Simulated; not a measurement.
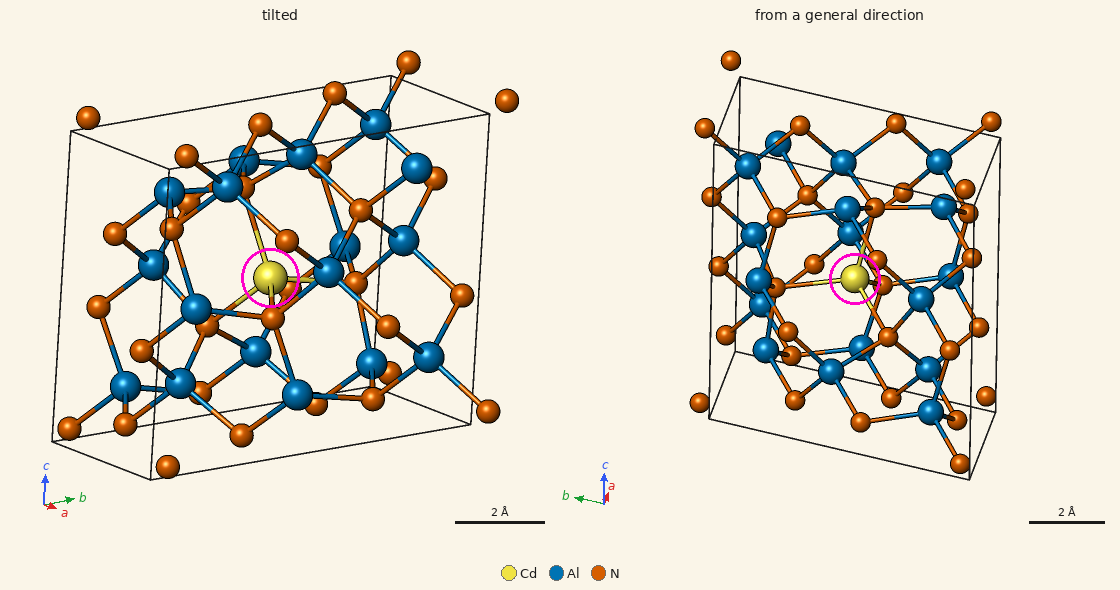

The figure gives a ball-and-stick picture of the atoms, viewed slightly off an axis and from a general direction. The supercell is outlined; an atom on or near a face, edge or corner is repeated at each equivalent position. The host is AlN, in a cell of 36 sites, and the cell is neutral. A ring marks the defect's site.

What defect is present?

Cadmium on an aluminium site (a substitutional impurity). It is bonded to four N in a tetrahedral arrangement at about 2.1 Å.

Setup: DFT PBEsol, scalar-relativistic, plane waves, PAW; plane waves up to 420 eV, the zone sampled with 2×2×2 points, Gaussian smearing of 0.02 eV, collinear spins.

Is a magnetic moment found?

Yes, 1.0 μB in the cell.

The atoms were relaxed in the host's cell with DFT PBEsol, scalar-relativistic, plane waves, PAW.

Time and hardware: the PBEsol relaxation behind this (36 atoms in its input) took 53 s of wall time on 8 threads of Arm Neoverse N1, with a peak memory of 1.2 GiB. The machine was shared with other jobs. The program was a development build.
